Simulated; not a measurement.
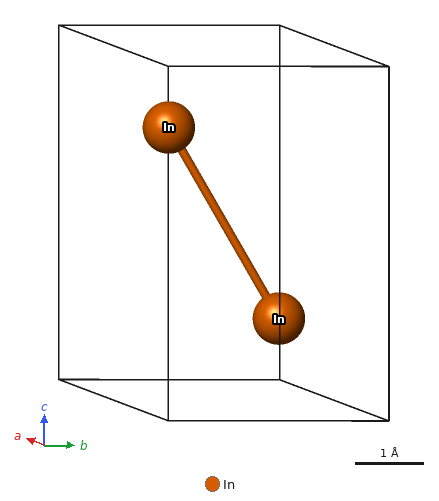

Crystal structure, ball-and-stick style, seen from a general direction. The edges of the conventional unit cell are marked.

Lattice: a = 3.26 Å, b = 3.26 Å, c = 5.36 Å, α = 90.00°, β = 90.00°, γ = 120.00°.

Bond cut-offs: In–In up to 3.46 Å (cut-off distances).

**Give the number of atoms in the outlined cell.**

2 (indium), counting shared atoms by their share.

**Which of the 230 space groups is it?**

P6_3/mmc (No. 194), with In on 2c.

**In how many dimensions do the bonds extend?**

The bonds build a three-dimensional framework.

Provenance: a structure listed in the Materials Project. The cell was then strained or its atoms displaced on purpose. It was relaxed at fixed volume with the program, DFT PBE+D3(BJ), scalar-relativistic, plane waves, PAW.

The PBE+D3(BJ) fixed-volume relaxation behind this (2 atoms in its input) took 13 s of wall time on one thread of Intel Xeon Platinum 8259CL (Skylake/Cascade Lake). The host was shared, so the time is rough. The program was a development build.
